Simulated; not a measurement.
**GeO₂: density, localisation and related maps**

Input file:

```
crystal:
  lattice:
    - [4.395, 0.0, 0.0]
    - [0.0, 4.395, 0.0]
    - [0.0, 0.0, 2.86]
  atoms:
    - { symbol: Ge, position: [0.5, 0.5, 0.5] }
    - { symbol: Ge, position: [0.0, 0.0, 0.0] }
    - { symbol: O, position: [0.807, 0.193, 0.5] }
    - { symbol: O, position: [0.693, 0.693, 0.0] }
    - { symbol: O, position: [0.193, 0.807, 0.5] }
    - { symbol: O, position: [0.307, 0.307, 0.0] }
hamiltonian:
  xc: pbe
  pseudopotentials: { kind: paw }
kpoints:
  mp_grid: { grid: [6, 6, 9] }
scf:
  occupations: { method: fermi_dirac, width: 0.05 }
basis:
  ecutwfc: "500 eV"
output:
  forces: true
  stress: true
  eigenvalues: true
  write_density: true
  write_potential: true
  elf: true
  volumetric_format: npy
```

Run with:

```sh
dft run input.yaml --threads 2 --pin off --max-ram 5120MiB --backend cpu --events-out ev --progress --plain --runs-dir out
```

Below, planes, directions and counts refer to the conventional cell (a = 4.39 Å, b = 4.39 Å, c = 2.86 Å, α = 90.00°, β = 90.00°, γ = 90.00°).

Space group P4₂/mnm; not relaxed (largest force 0.3 eV/Å); computed pressure about 14 GPa in this cell.

Computed with an electronic-structure code Kohn-Sham DFT of a periodic cell, PBE, built-in PAW.

The density is the valence pseudo-density of a PAW calculation; it isn't the true density close to the nuclei.

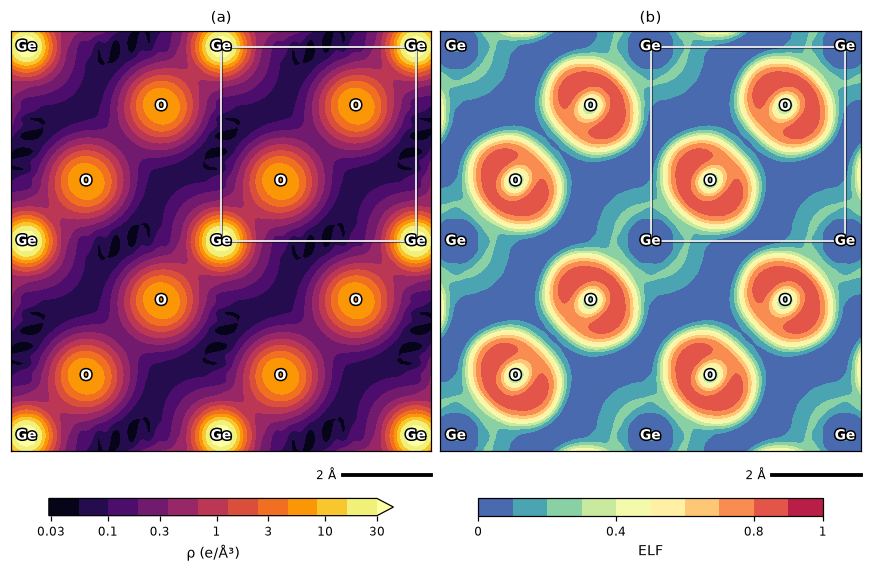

Figure 1. (a) valence charge density (pseudo); (b) electron localisation function on the (001) plane of the conventional cell.

Q: Describe what can be read from this map.

A:
- The section cuts through Ge and O sites.
- Ge–O (1.91 Å): the density is about 0.75 e/Å³ at the midpoint; the ELF peaks at about 0.85 in the valence shell of O, 0.6 Å from its nucleus, and is about 0.45 at the midpoint.
- Between the atoms the lowest density in this plane is 0.03 e/Å³.
- The ELF also peaks beside O, away from the bonds: lone-pair regions.

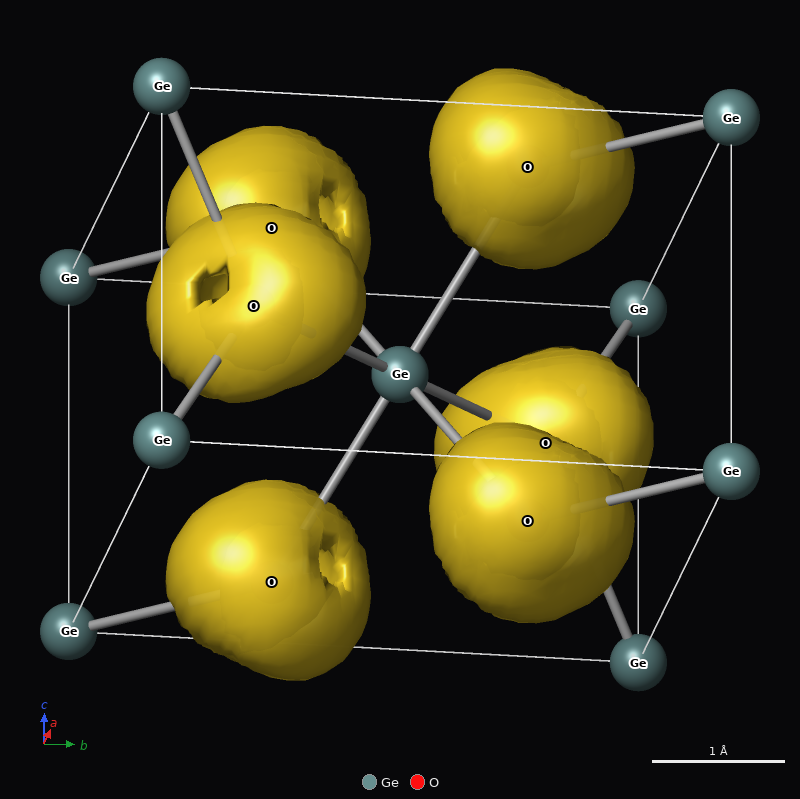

Figure 2. Isosurface of the electron localisation function at 0.75 (yellow), seen at an oblique angle. Only the valence region is drawn (cores and ρ < 0.01 e/Å³ removed). Sticks mark near contacts.

Q: What do the ELF domains correspond to?

A: The surface consists of four regions wrapped around O (the valence shell of each), counted in one cell of 6 atoms. Regions shared between cells count once. Profiles from the grid: Ge–O (1.87 Å): the ELF peaks at about 0.80 in the valence shell of O, 0.6 Å from its nucleus, and is about 0.50 at the midpoint.

Q: Does the calculation make it a metal, or give it a gap?

A: It is gapped, with a Kohn–Sham gap of 2.0 eV on the k-point mesh (the band edges may lie off the mesh, which would make the gap smaller).

Timing: the PBE single point behind this (6 atoms in its input) needed 2 s of wall time on 2 threads of Intel Xeon 6975P-C (Granite Rapids), with a peak memory of 0.46 GiB. The host was shared, and the program was a development build.
